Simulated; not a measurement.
System: ZrSiRu.

Space group P-62m; not relaxed (largest force 0.5 eV/Å); the calculation finds a residual pressure of about 3 GPa at this fixed cell.

```
CELL_PARAMETERS angstrom
6.68380 0.00000 0.00000
-3.34190 5.78834 0.00000
0.00000 0.00000 3.67170
ATOMIC_POSITIONS crystal
Zr 0.58000 0.00000 0.50000
Zr 0.42000 0.42000 0.50000
Zr 0.00000 0.58000 0.50000
Si 0.00000 0.00000 0.50000
Si 0.33333 0.66667 0.00000
Si 0.66667 0.33333 0.00000
Ru 0.24800 0.00000 0.00000
Ru 0.75200 0.75200 0.00000
Ru 0.00000 0.24800 0.00000
```

All numbers below come from an electronic-structure code, DFT PBE, scalar-relativistic, plane waves, PAW.

Q: How does the converged density differ from a superposition of free atoms?

A: Ru–Si (2.47 Å): Δρ is +0.06 e/Å³ at the midpoint. Si–Zr (2.72 Å): Δρ is +0.009 e/Å³ at the midpoint, so little or no bond charge builds up halfway. Ru–Ru (2.87 Å): Δρ is +0.04 e/Å³ at the midpoint. Ru–Zr (2.88 Å): Δρ is +0.05 e/Å³ at the midpoint. Over the whole cell, outside the masked cores, the largest gain, 0.06 e/Å³, lies 1.2 Å from a silicon nucleus and 1.5 Å from a ruthenium one, and the largest loss lies at the edge of the masked core of Ru. In all about 0.24 e an atom is rearranged against the free atoms. Bader charges: Zr +1.51, Si −0.94 to +0.07 and Ru −0.91 e. Among metals such charges hang on how the charge between the atoms is shared out.

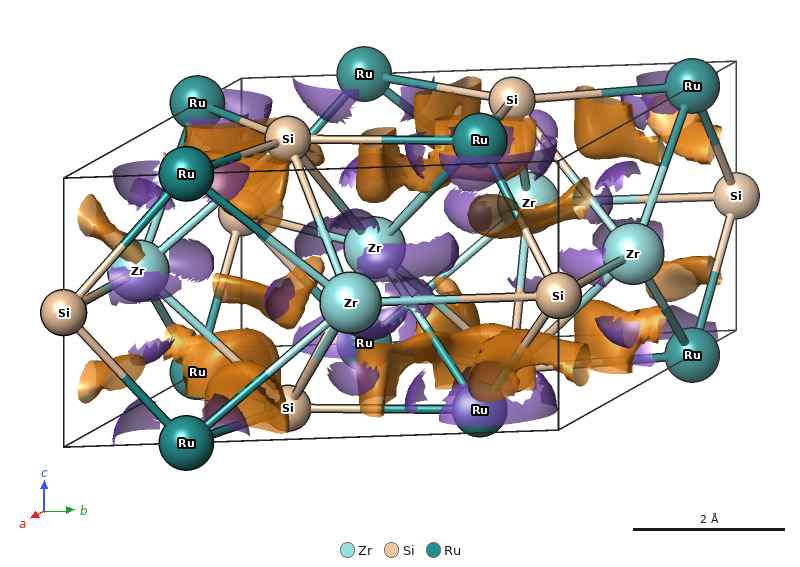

Computed deformation density: orange surfaces at +0.05 and purple ones at −0.05 e/Å³, in the conventional cell seen slightly off an axis (the regions close to the nuclei are left out).

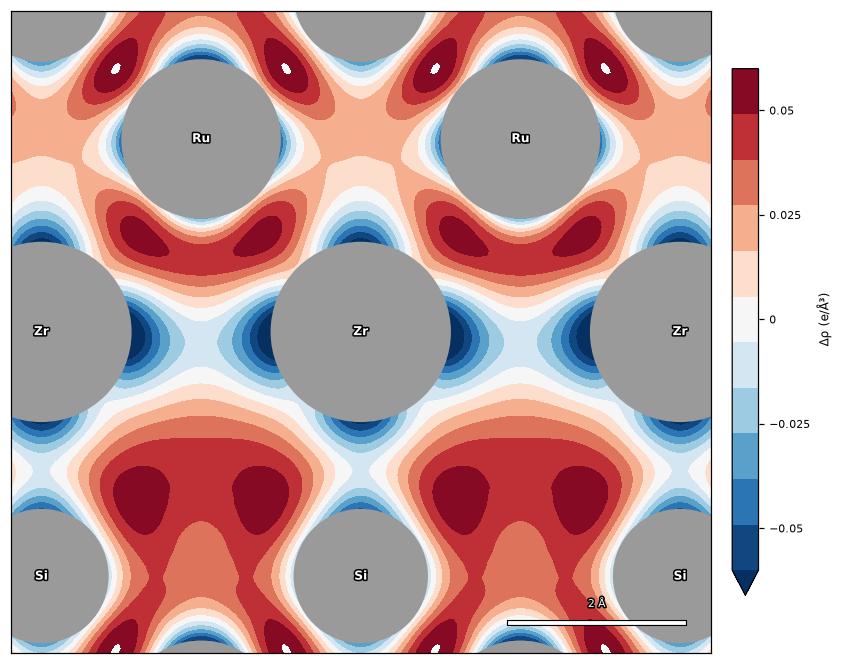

Computed deformation density: a map on the (11̄0) plane of the conventional cell, with grey discs over the atomic cores.

Cores are masked to 1.0 Å (Zr), 0.8 Å (Si) and 0.9 Å (Ru).

Core electrons are frozen (PAW), so the fields are smoothed inside the atomic spheres.

Run time: 94 s on 2 threads of Arm Neoverse N1 (shared host), peak memory 0.56 GiB.
